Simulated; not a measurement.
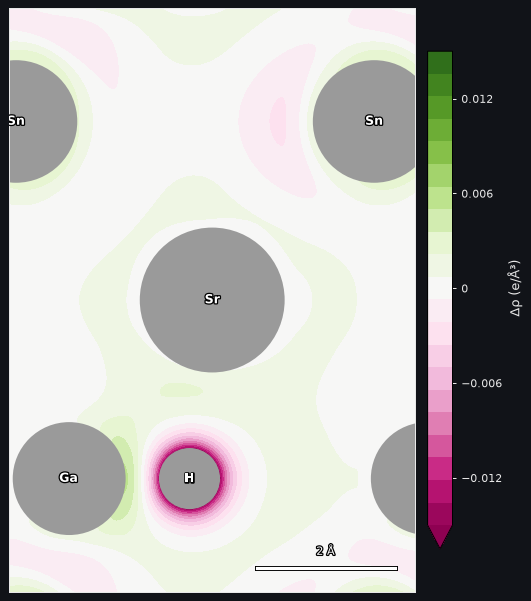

SrGaSnH: difference of two self-consistent densities at the same geometry, ρ(PBEsol) − ρ(PBE), on the (110) plane of the conventional cell. Grey discs cover the cores, where the PAW densities can't be compared. Cores are masked to 1.0 Å (Sr), 0.8 Å (Ga), 0.9 Å (Sn) and 0.4 Å (H).

Space group P3m1.

Both runs: unnamed code, scalar-relativistic, plane waves and PAW, same cutoff, k-points and PAW files (made with PBE).

Question: What differs between the two levels of theory?

Answer: Against PBE, and outside the masked cores, the largest gain lies in the shortest Ga–H contact, between the masked cores, and the largest loss lies at the edge of the masked core of H.
Bader charges are Sr +1.37, Ga −0.06, Sn −0.74 and H −0.57 e with PBE and Sr +1.36, Ga −0.07, Sn −0.73 and H −0.55 e with PBEsol.
At this volume the pressure is 0 GPa with PBE and −2 GPa with PBEsol.
The gap on the mesh is 0.40 eV with PBE and 0.36 eV with PBEsol.

Run times: 76 s (PBEsol) and 87 s (base cell), on 1 thread of Arm Neoverse N1 (shared host).
